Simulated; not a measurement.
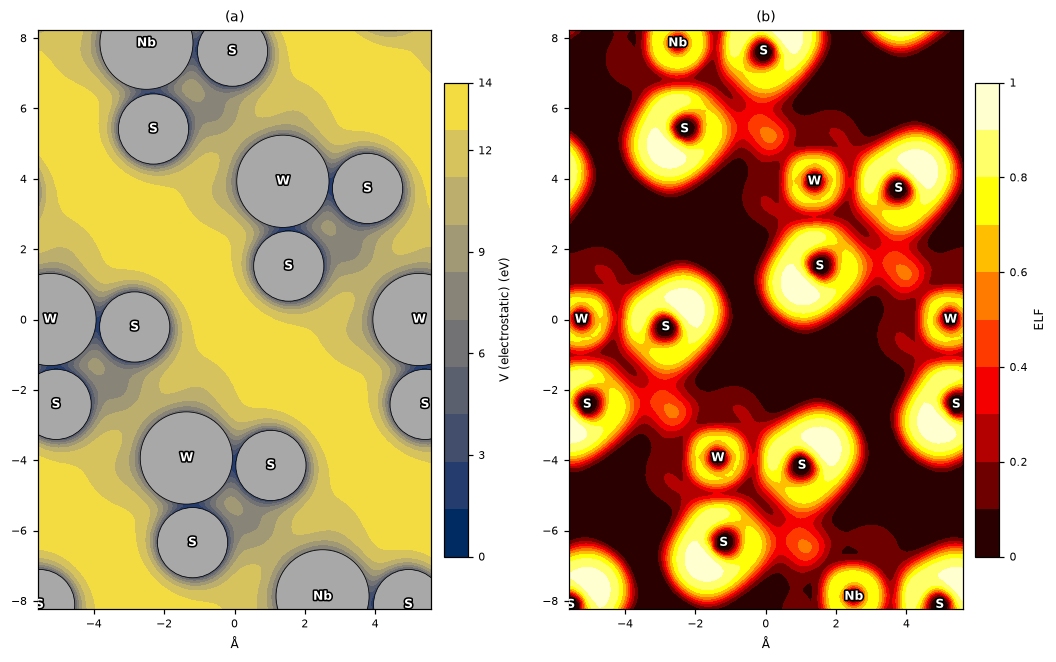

The picture shows: NbW$_{15}$S$_{32}$ (cell with a defect). (a) electrostatic potential energy of an electron; (b) electron localisation function on the (11̄0) plane of the calculation cell. Grey discs cover the atomic cores in the potential map.

Spin-polarised.

All numbers below come from DFT PBE, scalar-relativistic, plane waves, PAW.

In a PAW calculation such maps are meaningful between the atoms, not at the nuclei.

### What do the fields say about this system?

- The plane passes through Nb, W and S nuclei.
- W–S (2.42 Å): the ELF peaks at about 0.85 in the valence shell of S, 0.8 Å from its nucleus, and is about 0.50 at the midpoint.
- Nb–S (2.46 Å): the ELF peaks at about 0.85 in the valence shell of S, 0.8 Å from its nucleus, and is about 0.45 at the midpoint.
- The features right at Nb and W lie inside the PAW spheres, where the map follows smoothed inner orbitals and isn't to be read closely.
- Outside the cores the potential energy rises away from the atoms and is highest about 2.3 Å from the nearest atoms; its zero is arbitrary.

A run of the PBE relaxation behind this (48 atoms in its input) needed 7.6 min of wall time on 4 threads of Arm Neoverse V2, with a peak memory of 4.6 GiB. Launch command: `dft run input.yaml --threads 4 --pin off --max-ram 6144MiB --backend cpu --events-out ev --progress --plain --runs-dir out`. The host was shared with other jobs. The program was a development build.
